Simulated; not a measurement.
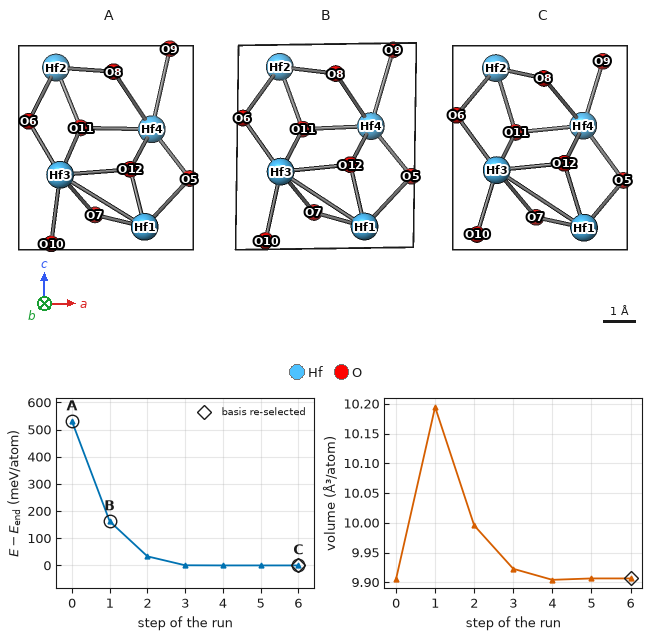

Frames of a relaxation of crystalline HfO2 (set up in P1), marked on the history of the run. Style: ball-and-stick. Shown: the cell of the calculation, along the b axis.

Case: all atoms moved at random, sigma 0.15 Å for each component; relaxed back.

Theory: DFT r2SCAN, scalar-relativistic, plane waves, PAW.

The input:
```yaml
crystal:
  lattice:
    - [5.5407018328, 0.0, 0.0]
    - [0.0, 3.3166991134, 0.0]
    - [0.0, 0.0, 6.4680332083]
  atoms:
    - { symbol: Hf, position: [0.7214806304, 0.1949430265, 0.1132855322] }
    - { symbol: Hf, position: [0.2140659968, 0.780824371, 0.8937182981] }
    - { symbol: Hf, position: [0.2376931304, 0.2283851943, 0.3680441653] }
    - { symbol: Hf, position: [0.7622247958, 0.7375754477, 0.5912632925] }
    - { symbol: O, position: [0.9792961662, 0.7158102881, 0.3499225009] }
    - { symbol: O, position: [0.0581186141, 0.2835116068, 0.6301157516] }
    - { symbol: O, position: [0.4372127757, 0.7459771838, 0.1717132002] }
    - { symbol: O, position: [0.5435254976, 0.3238095654, 0.87373898] }
    - { symbol: O, position: [0.865487395, 0.7553024712, 0.9860077091] }
    - { symbol: O, position: [0.1866873158, 0.2710166764, 0.0297353014] }
    - { symbol: O, position: [0.3550442103, 0.6887030874, 0.597959351] }
    - { symbol: O, position: [0.639163472, 0.2741410814, 0.3944959177] }
basis:
  ecutwfc: 500
kpoints:
  mp_grid: { grid: [4, 6, 4] }
hamiltonian:
  xc: r2scan
scf:
  occupations: { method: gaussian, width: 0.05 }
output:
  forces: true
  stress: true
  eigenvalues: true
relax:
  adjacent_minimum: "off"
  f_tol: 0.01
  max_steps: 80
  cell: { stress_tol: 0.1 }
```

Run as
```bash
dft run input.yaml --threads 2 --pin off --max-ram 5120MiB --backend cpu --events-out ev --progress --plain --runs-dir out
```

What happens along the run?

After 5 accepted moves (6 points after the start) the energy has fallen by 530 meV per atom. The largest force component goes from 5.7 to 0.0016 eV/Å. The pressure goes from 24.87 to −0.03 GPa. At 1 point the geometry stayed and the basis and grid were re-selected for the new cell (energy shift of less than 0.05 meV per atom at most each time). The largest moves, 0.40 Å, are those of O9 and O10. O10 goes along [−2 −1 2]. Largest moves by element: O 0.40 Å, Hf 0.25 Å. The lattice vectors keep their values. Among the contacts that change: Hf1–O10 2.646 → 2.159 Å, Hf4–O9 2.617 → 2.133 Å, Hf4–O8 2.930 → 2.560 Å, Hf2–Hf4 3.616 → 3.317 Å. Bond angles that change, for instance: Hf2–O10–Hf2 123.4° → 102.3°, Hf2–O6–Hf3 117.9° → 100.6°, Hf1–O8–Hf4 117.1° → 100.6°. The space group (tolerance 0.01 Å) goes from P1 (No. 1) to Pnma (No. 62). Energy changes below include the shifts from bases selected anew. From step 0 to 1: O6 moves most (0.19 Å), volume +2.9 %, energy −368 meV per atom. From step 1 to 6: O9 moves most (0.28 Å), volume −2.8 %, energy −162 meV per atom.

```json
{"step": "0", "E − E(0), meV/atom": "0.00", "largest force component, eV/Å": "5.6540", "pressure, GPa": "24.87", "volume, Å³/atom": "9.905", "note": ""}
{"step": "1", "E − E(0), meV/atom": "-367.96", "largest force component, eV/Å": "2.3482", "pressure, GPa": "3.58", "volume, Å³/atom": "10.195", "note": ""}
{"step": "2", "E − E(0), meV/atom": "-496.73", "largest force component, eV/Å": "1.1204", "pressure, GPa": "1.71", "volume, Å³/atom": "9.996", "note": ""}
{"step": "3", "E − E(0), meV/atom": "-529.54", "largest force component, eV/Å": "0.0841", "pressure, GPa": "-0.49", "volume, Å³/atom": "9.923", "note": ""}
{"step": "4", "E − E(0), meV/atom": "-530.09", "largest force component, eV/Å": "0.0172", "pressure, GPa": "0.08", "volume, Å³/atom": "9.904", "note": ""}
{"step": "5", "E − E(0), meV/atom": "-530.10", "largest force component, eV/Å": "0.0016", "pressure, GPa": "0.00", "volume, Å³/atom": "9.906", "note": ""}
{"step": "6", "E − E(0), meV/atom": "-530.10", "largest force component, eV/Å": "0.0016", "pressure, GPa": "-0.03", "volume, Å³/atom": "9.906", "note": "same geometry, new basis"}
```

Time and hardware: the r2SCAN cell relaxation behind this (12 atoms in its input) needed 8.3 min of wall time on 2 threads of Arm Neoverse V2, with a peak memory of 0.93 GiB. The host was shared with other jobs. The program was a development build.
